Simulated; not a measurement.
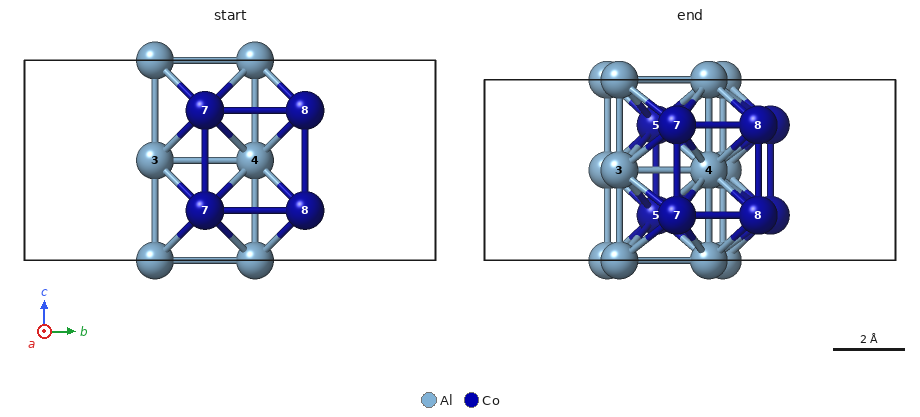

The structure of a wire of composition AlCo before (left) and after (right) a relaxation, at one scale.

Style: ball-and-stick. Shown: the 2 repeat of the cell, with the vacuum cut short, along the a axis.

Case: wire along [0 0 1], 8 atoms a period.

Computed with DFT PBEsol, scalar-relativistic, plane waves, PAW. Settings: plane-wave cutoff 420 eV; k-point mesh 1 × 1 × 19; occupations gaussian; smearing width 0.05 eV; no spin polarisation; cell relaxed at fixed a, b, alpha, beta, gamma; force threshold 0.02 eV/Å; at most 45 steps.

### Summarise the run.

The largest moves relative to the structure's centre, 0.37 Å, are those of Co atoms. Largest moves by element: Co 0.37 Å, Al 0.30 Å. Along the periodic axis the drawn cell goes c 5.645 → 5.101 Å (−9.6 %). Near-neighbour distances that change, for instance: Co–Co 2.823 → 2.325 Å, Al–Al 2.823 → 2.550 Å, Co–Co 2.823 → 2.550 Å, Al–Co 2.444 → 2.323 Å. Among the angles between lasting bonds that change: Co–Co–Co 90.0° → 106.9°, Al–Co–Al 70.5° → 65.6°, Co–Al–Co 70.5° → 66.6°. After 6 accepted moves (7 points after the start) the energy has fallen by 1.550 eV per cell of the calculation. Largest force component: 1.2 eV/Å at the start, 0.0019 eV/Å at the end. The SCF was repeated once at an unchanged geometry on a basis and grid sized afresh for the cell, which shifted the energy by 3.6 meV per cell of the calculation at most.

Limits of the set-up: the k-point mesh may be coarse for a cell with partly filled bands.

Timing: the PBEsol cell relaxation behind this (8 atoms in its input) took 2.3 min of wall time on 4 threads of Intel Xeon Platinum 8259CL (Skylake/Cascade Lake), with a peak memory of 1 GiB. The command was `dft run input.yaml --threads 4 --pin off --max-ram 11264MiB --backend cpu --events-out ev --progress --plain --runs-dir out`. The host was shared with other jobs. The program was a development build.
